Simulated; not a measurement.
Geometry relaxation of Cd26Te27P (part 1 of 5)

The run: geometry relaxation of Cd26Te27P (defect cell, 54 atoms in the cell). Method and program: DFT PBE, scalar-relativistic, plane waves, PAW, spin-polarised.

The structure derives from a Materials Project entry.

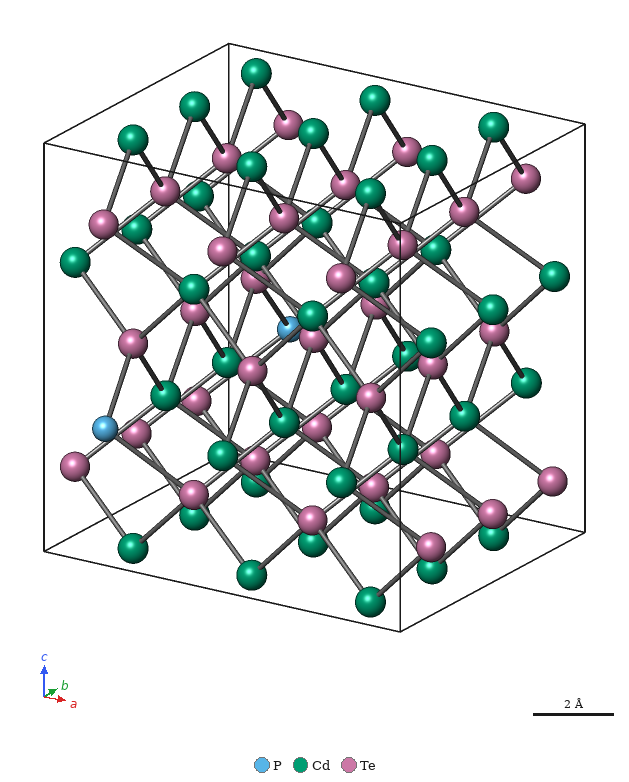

Fig. 1: The input geometry (ball-and-stick view of the cell of the calculation, seen slightly off an axis). An atom can appear more than once, as a periodic image. Near neighbours in the periodic cell (some may lie outside the picture): P has 4 Te at 2.86 to 2.98 Å; Cd has 4 Te at 2.86 to 2.93 Å; Te has 4 Cd at 2.89 to 2.91 Å; Te has 3 Cd at 2.86 to 2.93 Å and 1 P at 2.86 to 2.98 Å.

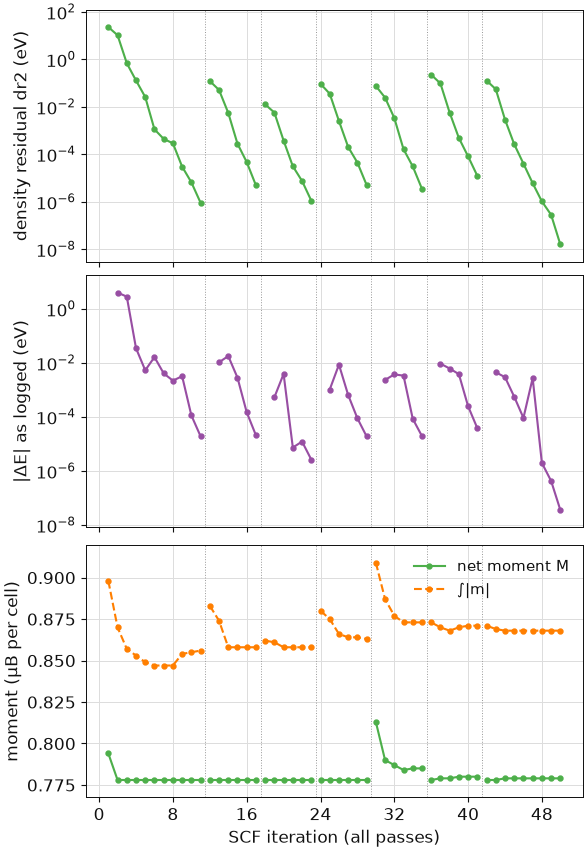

Fig. 2: Convergence of the self-consistent field: density residual dr2, size of the energy change and magnetic moment against the SCF iteration. The dotted lines part the SCF passes of the relaxation: geometry steps, rejected trials and re-solves on a re-selected basis. The 7 passes take 6 to 11 iterations each, 50 in all. The net moment stays at 0.8 μB per cell.

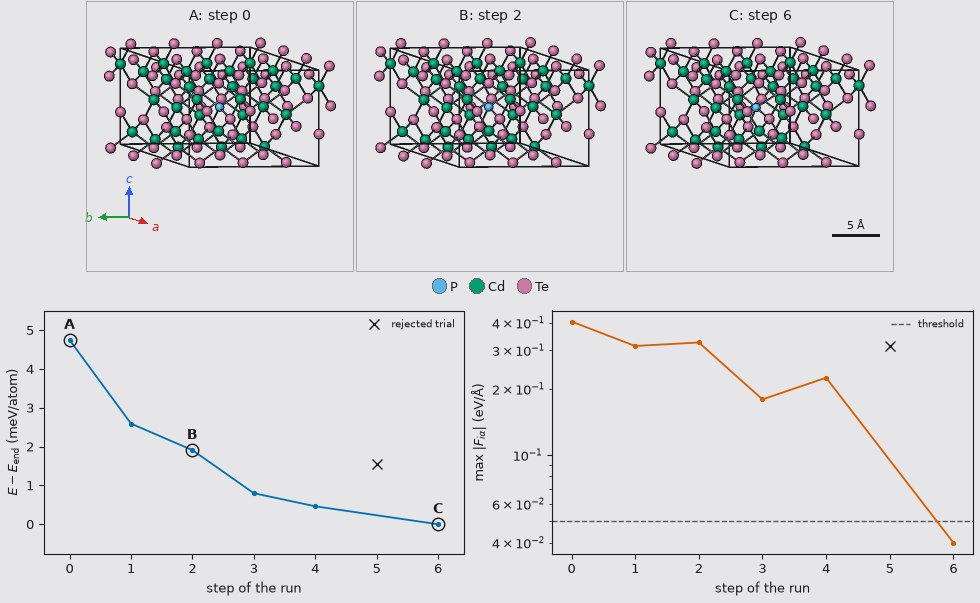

Fig. 3: Frames of the relaxation (ball-and-stick view of the cell of the calculation (origin shifted), with bonded neighbours outside it, seen at an oblique angle) above the curves, on which the letters mark them (the first geometry is step 0 here and step 1 in the log).

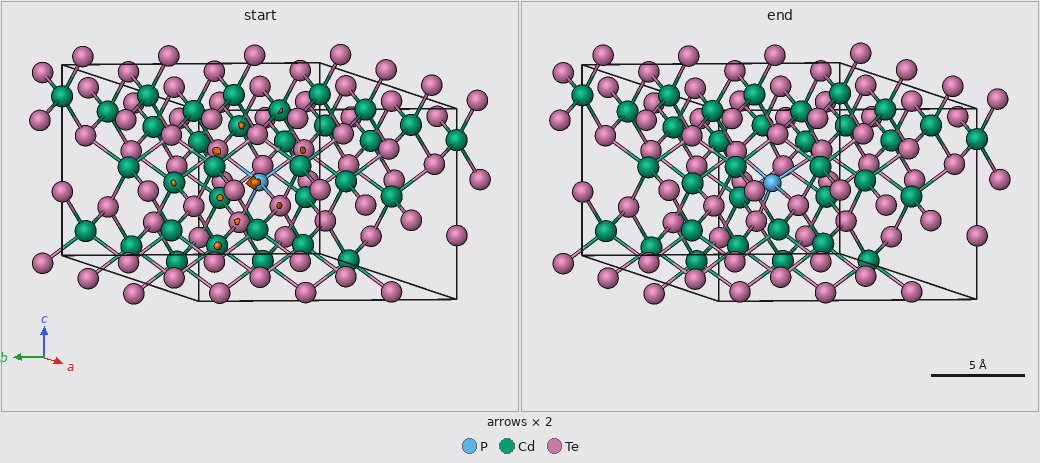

Fig. 4: Before (left) and after (right) the relaxation, at one scale (ball-and-stick view of the cell of the calculation (origin shifted), with bonded neighbours outside it, seen at an oblique angle). The orange arrows give the displacements, magnified 2 times. P1 moves most: 0.44 Å. Largest moves by element: P 0.44 Å, Te 0.21 Å, Cd 0.20 Å. The lattice vectors keep their values. Distances before and after: P1–Te40 2.890 → 2.596 Å, P1–Te46 2.855 → 2.592 Å, P1–Te48 2.962 → 3.186 Å, P1–Te39 2.976 → 3.195 Å. Among the angles that change: Cd2–Te46–Cd13 131.0° → 141.6°, Te32–Cd13–Te46 134.9° → 126.2°, Te39–P1–Te48 90.2° → 81.9°. After 6 geometry steps the energy has fallen by 4.7 meV per atom. Largest force component: 0.41 eV/Å at the start, 0.04 eV/Å at the end. The line search rejected the trial step at point 5 (counted from 0) and went back. (Atoms are counted from 1 in the order of the input.)

The input that produced these results follows, with the program's output.

## Input file
```yaml
crystal:
  lattice:
    - [13.872079, 0.0, 0.0]
    - [-6.936039, 12.013573, 0.0]
    - [0.0, 0.0, 10.500072]
  atoms:
    - { symbol: P, position: [0.1698170344, 0.0039776146, 0.3329004016], spin: 0.5 }
    - { symbol: Cd, position: [0.168706, 0.333333, 0.333333] }
    - { symbol: Cd, position: [0.168706, 0.666667, 0.333333] }
    - { symbol: Cd, position: [0.502039, 0.0, 0.333333] }
    - { symbol: Cd, position: [0.502039, 0.333333, 0.333333] }
    - { symbol: Cd, position: [0.502039, 0.666667, 0.333333] }
    - { symbol: Cd, position: [0.835372, 0.0, 0.333333] }
    - { symbol: Cd, position: [0.835372, 0.333333, 0.333333] }
    - { symbol: Cd, position: [0.835372, 0.666667, 0.333333] }
    - { symbol: Cd, position: [0.0, 0.168706, 0.666667] }
    - { symbol: Cd, position: [0.0, 0.502039, 0.666667] }
    - { symbol: Cd, position: [0.0, 0.835372, 0.666667] }
    - { symbol: Cd, position: [0.333333, 0.168706, 0.666667] }
    - { symbol: Cd, position: [0.333333, 0.502039, 0.666667] }
    - { symbol: Cd, position: [0.333333, 0.835372, 0.666667] }
    - { symbol: Cd, position: [0.666667, 0.168706, 0.666667] }
    - { symbol: Cd, position: [0.666667, 0.502039, 0.666667] }
    - { symbol: Cd, position: [0.666667, 0.835372, 0.666667] }
    - { symbol: Cd, position: [0.164628, 0.164628, 0.0] }
    - { symbol: Cd, position: [0.164628, 0.497961, 0.0] }
    - { symbol: Cd, position: [0.164628, 0.831294, 0.0] }
    - { symbol: Cd, position: [0.497961, 0.164628, 0.0] }
    - { symbol: Cd, position: [0.497961, 0.497961, 0.0] }
    - { symbol: Cd, position: [0.497961, 0.831294, 0.0] }
    - { symbol: Cd, position: [0.831294, 0.164628, 0.0] }
    - { symbol: Cd, position: [0.831294, 0.497961, 0.0] }
    - { symbol: Cd, position: [0.831294, 0.831294, 0.0] }
    - { symbol: Te, position: [0.167548, 0.0, 0.833333] }
    - { symbol: Te, position: [0.167548, 0.333333, 0.833333] }
    - { symbol: Te, position: [0.167548, 0.666667, 0.833333] }
    - { symbol: Te, position: [0.500881, 0.0, 0.833333] }
    - { symbol: Te, position: [0.500881, 0.333333, 0.833333] }
    - { symbol: Te, position: [0.500881, 0.666667, 0.833333] }
    - { symbol: Te, position: [0.834214, 0.0, 0.833333] }
    - { symbol: Te, position: [0.834214, 0.333333, 0.833333] }
    - { symbol: Te, position: [0.834214, 0.666667, 0.833333] }
    - { symbol: Te, position: [0.0, 0.167548, 0.166667] }
    - { symbol: Te, position: [0.0, 0.500881, 0.166667] }
    - { symbol: Te, position: [-0.0030957735, 0.8305587548, 0.1655293451], spin: 0.5 }
    - { symbol: Te, position: [0.3330989807, 0.1685236664, 0.1630119086], spin: 0.5 }
    - { symbol: Te, position: [0.333333, 0.500881, 0.166667] }
    - { symbol: Te, position: [0.333333, 0.834214, 0.166667] }
    - { symbol: Te, position: [0.666667, 0.167548, 0.166667] }
    - { symbol: Te, position: [0.666667, 0.500881, 0.166667] }
    - { symbol: Te, position: [0.666667, 0.834214, 0.166667] }
    - { symbol: Te, position: [0.1654645748, 0.1631900053, 0.5016159183], spin: 0.5 }
    - { symbol: Te, position: [0.165786, 0.499119, 0.5] }
    - { symbol: Te, position: [0.16449503, 0.8283775944, 0.4983088964], spin: 0.5 }
    - { symbol: Te, position: [0.499119, 0.165786, 0.5] }
    - { symbol: Te, position: [0.499119, 0.499119, 0.5] }
    - { symbol: Te, position: [0.499119, 0.832452, 0.5] }
    - { symbol: Te, position: [0.832452, 0.165786, 0.5] }
    - { symbol: Te, position: [0.832452, 0.499119, 0.5] }
    - { symbol: Te, position: [0.832452, 0.832452, 0.5] }
magnetization:
  spin_polarized: true
basis:
  ecutwfc: 420
  fft_grid_basis: typed
kpoints:
  mp_grid: { grid: [3, 3, 1] }
hamiltonian:
  xc: pbe
  pseudopotentials: { kind: paw }
scf:
  occupations: { method: gaussian, width: 0.05 }
output:
  forces: true
  stress: false
  eigenvalues: false
  bader: false
  write_density: false
  volumetric_format: npy
  populations: true
relax:
  adjacent_minimum: "off"
  max_steps: 30
  f_tol: 0.05
```

Launched with:
```bash
dft run input.yaml --threads 8 --pin off --max-ram 16384MiB --backend cpu --events-out ev --progress --plain --runs-dir out
```

## The program's output
```
settings of this run that can trade accuracy for cost: output.eigenvalues: false. Do not mix this run's numbers with those of runs without the same settings; the input reference describes each key
Engine: dft, aarch64-unknown-linux-gnu
Pseudopotentials: kind: paw
Pseudopotential: P, paw, valence charge 5, recommended cutoff 420 eV (normal), P.paw
Pseudopotential: Cd, paw, valence charge 20, recommended cutoff 420 eV (normal), Cd.paw
Pseudopotential: Te, paw, valence charge 16, recommended cutoff 420 eV (normal), Te.paw
Functional definition: PBE
  parameter kappa = 0.804
  parameter beta = 0.06672455060314922
  exchange = pbe_x(kappa = kappa, mu = beta*pi^2/3)
  correlation = pbe_c(beta = beta)
Crystal: 54 atoms, lattice volume = 1749.871 Å³
Basis set: ecut = 420 eV, 34145 PW (Γ), exchange–correlation on 192×192×144 points (8 copies of the dense FFT grid, shifted against one another)
Bands: 576, of which v1, the nominal top of the filled ones, is band 479 counted from 1 (478 counted from 0)
Symmetry: 1 space group operations
Space group: P1 (ITA 1), of the structure as read, at distance tolerance 1.2e-4 Å
Magnetic group: BNS 1.1 (UNI 1), of the structure as read, at distance tolerance 1.2e-4 Å
k-points: 5 of 9 (time reversal used)
Non-local potential: P, projectors of the file, l = 0: 2, l = 1: 2, l = 2: 2
Non-local potential: Cd, projectors of the file, l = 0: 3, l = 1: 2, l = 2: 2, l = 3: 1
Non-local potential: Te, projectors of the file, l = 0: 2, l = 1: 2, l = 2: 2, l = 3: 2
PAW form: soft (Blöchl's): semilocal exchange-correlation on the pseudo side does not see the compensation charge
PAW one-centre angular grid: P, 110 points (default); XC on 64 Gauss nodes
PAW one-centre angular grid: Cd, 590 points (default); XC on 64 Gauss nodes
PAW one-centre angular grid: Te, 590 points (default); XC on 64 Gauss nodes
Initial density: superposition of atomic densities (chi_scale 0.1, normalization cell)
Starting moments: Σ|m| = 2.5 μB on 5 of 54 sites
Initial wavefunctions: pseudopotential atomic-orbital guess
Functional: x = pbe(κ = 0.804, μ = 0.2195149727645171), c = pbe(β = 0.06672455060314922)
iter 1 solved again at ethr=2.31e-3 eV; its pass at ethr=3.10e-3 eV (dr2=2.21e1 eV) is discarded
SCF iter   1: F=—  HF=-403853.080208 eV  |F-HF|=—  |Δ(HF+E_count)|=         —  Δρ=1.37e-2 (↑1.34e-2 ↓1.37e-2)  dr2=2.23e1  dr2_m=6.55e-1  M=0.794 μB ∫|m|=0.898 μB  β_m=0.30  ethr=2.31e-3  ⟨swp⟩=3.6  Hψ=27844  notcnv=0
preconditioner: auto → Resta (q_TF=auto, 2.467 Å⁻¹)  ε∞=4.5  [insulator: Δε(μ)=0.223 eV  Ē_g=10.356 eV  σ=0.050 eV  W_gap=0.74  n_scr=440 (ndim 8)  ℏωp=19.4 eV  f_vac=0.039  D(μ)=8.69/eV (n_scr^D=26)  ε∞_Penn≈4.5]
spin=Collinear: Resta preconditioning applied to the charge; magnetization (m = ρ↑ − ρ↓) channel mixes plain (no charge-response kernel on spin).
SCF iter   2: F=—  HF=-403849.179006 eV  |F-HF|=—  |Δ(HF+E_count)|=    3.90e0  Δρ=9.51e-3 (↑9.37e-3 ↓9.51e-3)  dr2=1.02e1  dr2_m=3.28e-1  M=0.778 μB ∫|m|=0.870 μB  β_m=0.30  ethr=2.31e-3  ⟨swp⟩=2.0  Hψ=6729  notcnv=0
SCF iter   3: F=—  HF=-403846.407149 eV  |F-HF|=—  |Δ(HF+E_count)|=    2.77e0  Δρ=5.14e-3 (↑5.14e-3 ↓5.04e-3)  dr2=6.72e-1  dr2_m=1.64e-1  M=0.778 μB ∫|m|=0.857 μB  β_m=0.30  ethr=1.06e-3  ⟨swp⟩=3.0  Hψ=8766  notcnv=0  defer=910
SCF iter   4: F=—  HF=-403846.372925 eV  |F-HF|=—  |Δ(HF+E_count)|=   3.42e-2  Δρ=2.68e-3 (↑2.60e-3 ↓2.68e-3)  dr2=1.26e-1  dr2_m=8.24e-2  M=0.778 μB ∫|m|=0.853 μB  β_m=0.30  ethr=7.02e-5  ⟨swp⟩=2.0  Hψ=11220  notcnv=0  defer=910
SCF iter   5: F=—  HF=-403846.367713 eV  |F-HF|=—  |Δ(HF+E_count)|=   5.21e-3  Δρ=1.76e-3 (↑1.73e-3 ↓1.76e-3)  dr2=2.53e-2  dr2_m=4.15e-2  M=0.778 μB ∫|m|=0.849 μB  β_m=0.30  ethr=1.32e-5  ⟨swp⟩=2.0  Hψ=7097  notcnv=0  defer=910
SCF iter   6: F=—  HF=-403846.383721 eV  |F-HF|=—  |Δ(HF+E_count)|=   1.60e-2  Δρ=1.16e-3 (↑1.14e-3 ↓1.16e-3)  dr2=1.10e-3  dr2_m=2.10e-2  M=0.778 μB ∫|m|=0.847 μB  β_m=0.30  ethr=2.65e-6  ⟨swp⟩=2.0  Hψ=7247  notcnv=0  defer=910
SCF iter   7: F=—  HF=-403846.387729 eV  |F-HF|=—  |Δ(HF+E_count)|=   4.01e-3  Δρ=8.22e-4 (↑8.15e-4 ↓8.22e-4)  dr2=4.36e-4  dr2_m=1.06e-2  M=0.778 μB ∫|m|=0.847 μB  β_m=0.30  ethr=1.15e-7  ⟨swp⟩=3.0  Hψ=9373  notcnv=0  defer=910
Mixer restart at iter 7: flushing history
spin-set hold released at iteration 7 (site moments contracting): the magnetisation degrees of freedom join the quasi-Newton model from the next iteration; the mixer history was flushed
SCF iter   8: F=—  HF=-403846.389884 eV  |F-HF|=—  |Δ(HF+E_count)|=   2.16e-3  Δρ=5.89e-4 (↑5.83e-4 ↓5.89e-4)  dr2=2.83e-4  dr2_m=5.43e-3  M=0.778 μB ∫|m|=0.847 μB  β_m=0.65  ethr=4.55e-8  ⟨swp⟩=3.0  Hψ=9086  notcnv=0  defer=910
SCF iter   9: F=—  HF=-403846.393025 eV  |F-HF|=—  |Δ(HF+E_count)|=   3.14e-3  Δρ=5.17e-5 (↑4.09e-5 ↓5.17e-5)  dr2=2.95e-5  dr2_m=3.03e-5  M=0.778 μB ∫|m|=0.854 μB  β_m=0.82  ethr=2.95e-8  ⟨swp⟩=4.0  Hψ=12054  notcnv=0  defer=910
SCF iter  10: F=—  HF=-403846.393137 eV  |F-HF|=—  |Δ(HF+E_count)|=   1.12e-4  Δρ=1.95e-5 (↑1.52e-5 ↓1.95e-5)  dr2=6.45e-6  dr2_m=3.93e-6  M=0.778 μB ∫|m|=0.855 μB  β_m=0.91  ethr=3.08e-9  ⟨swp⟩=4.3  Hψ=15382  notcnv=0
SCF iter  11: F=-403846.393155 eV  HF=-403846.393156 eV  |F-HF|=2.55e-7  |Δ(HF+E_count)|=   1.88e-5  Δρ=2.66e-6 (↑2.65e-6 ↓2.66e-6)  dr2=8.86e-7  dr2_m=2.80e-8  M=0.778 μB ∫|m|=0.856 μB  ethr=6.74e-10  ⟨swp⟩=4.0  Hψ=14508  notcnv=0
SCF 1 converged in 11 iterations: F = -403846.393155 eV  dr2 = 8.86e-7
  greatest PAW one-centre occupation: 1.000 electrons in one spin orbital (limit 2), on the Cd atom at site 2 (counted from 0), in its partial waves of l = 0
relax step   1: F+E_penalty+E_count = -403846.39315548 eV  Δ(F+E_penalty+E_count) = +0.000e0 eV  max|allowed force component| = 4.053e-1 eV/Å  Δτ_max = 0.0000 Å  (11 SCF iters, dr2 threshold 6.25e-5 eV, accepted)
Initial density: handed on by an earlier stage of this run
Starting moments: Σ|m| = 2.5 μB on 5 of 54 sites; this step starts from the density that it was given
Initial wavefunctions: those handed on with the density
iter 1 solved again at ethr=1.20e-5 eV; its pass at ethr=3.10e-3 eV (dr2=1.15e-1 eV) is discarded
```

Timing: the run behind this (54 atoms in its input) took 34 min of wall time on 8 threads of Arm Neoverse V1, with a peak memory of 11 GiB. The host was shared with other jobs. The program was a development build.
